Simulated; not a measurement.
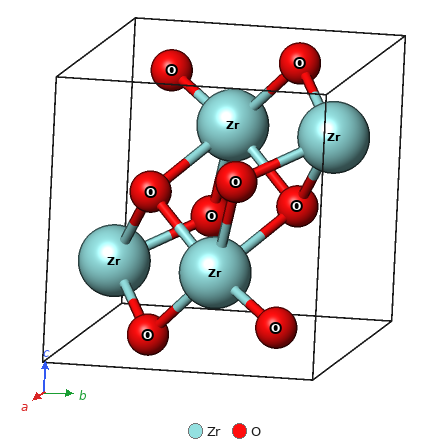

System: interstitial (added B) in ZrO₂. The picture shows the cell.

Starting cell:
```xyz
12
Lattice="5.1282 0.0000 -0.0074 0.0000 5.2113 0.0000 -0.8770 0.0000 5.2223" Properties=species:S:1:pos:R:3 pbc="T T T"
Zr    3.0133    4.9862    4.1234
Zr    3.4518    2.8308    1.5123
Zr    0.7994    2.3805    3.7026
Zr    1.2379    0.2251    1.0915
O    -0.3788    0.8515    4.3925
O     0.0597    1.7541    1.7813
O     2.8099    1.3430    0.1019
O     1.8798    3.9486    2.5018
O     2.3714    1.2627    2.7131
O     1.4413    3.8683    5.1130
O     4.1915    3.4572    3.4336
O     4.6300    4.3598    0.8224
```

How it was computed, with an electronic-structure code: charge states of a point defect in a periodic supercell, each relaxed, energies over the elements' standard states with the Fermi level at the host's valence band top, point-charge and potential alignment terms added, no band filling term, levels over that top; plane waves with PAW datasets; energies extrapolated to zero smearing. Level: PBEsol, allowed.

```json
{"setting": "host atoms in supercell", "value": "24"}
{"setting": "wave cutoff", "value": "420 eV"}
{"setting": "k mesh", "value": "2×2×2"}
{"setting": "occupations", "value": "Gaussian"}
{"setting": "smearing width", "value": "0.01 eV"}
{"setting": "k shift", "value": "(0.5, 0.5, 0.5) (mesh steps)"}
{"setting": "start displacement", "value": "0.06 Å"}
{"setting": "defect kind", "value": "interstitial"}
{"setting": "removed element", "value": "none"}
{"setting": "added element", "value": "B"}
{"setting": "defect place", "value": "(0, 0, 0.5) (fraction of the host cell vector)"}
{"setting": "host gap", "value": "3.588 eV"}
{"setting": "static dielectric xx yy zz", "value": "(23.22, 21.39, 17.04)"}
```

What does the calculation give for the formation energy of each charge state against the Fermi level?

The stable charge changes at 2.94 eV (+3/+1) above the valence band top. Of the charges run, the lowest is +3 at the valence band top, +3 at mid-gap and +1 at the conduction band bottom, 3.59 eV higher. Charge +2 is never the lowest although its neighbours on both sides are, a negative-U behaviour. With the Fermi level at mid-gap the formation energy is −0.5 eV against the elements' standard states.

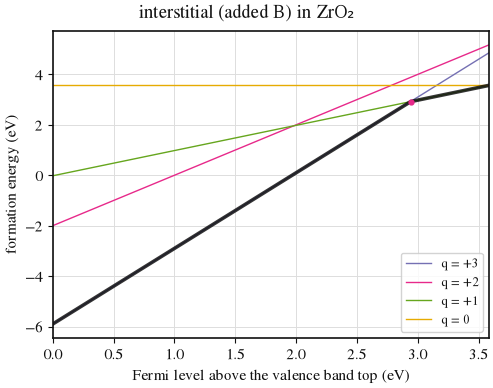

The thick line follows the lowest charge state; the axis spans the host's computed gap.

Note: charged cell in a neutralising background; coarse k mesh; fractional moment from partly filled bands; narrow smearing for a metal; potential alignment in doubt; random start near the defect, other minima possible; small supercell.

Wall-clock times: PBEsol single point (24 atoms), 2.7 s on 4 threads of Arm Neoverse V2; PBEsol relaxation (4 runs, 25 atoms), 21 s to 1.9 min each on 4 threads of Intel Xeon 6975P-C (Granite Rapids). Launch command: `dft run input.yaml --threads 4 --pin off --max-ram 10240MiB --backend cpu --events-out ev --progress --plain --runs-dir out`. Each time covers all that its run computed. The machines were shared with other jobs. The program was a development build.
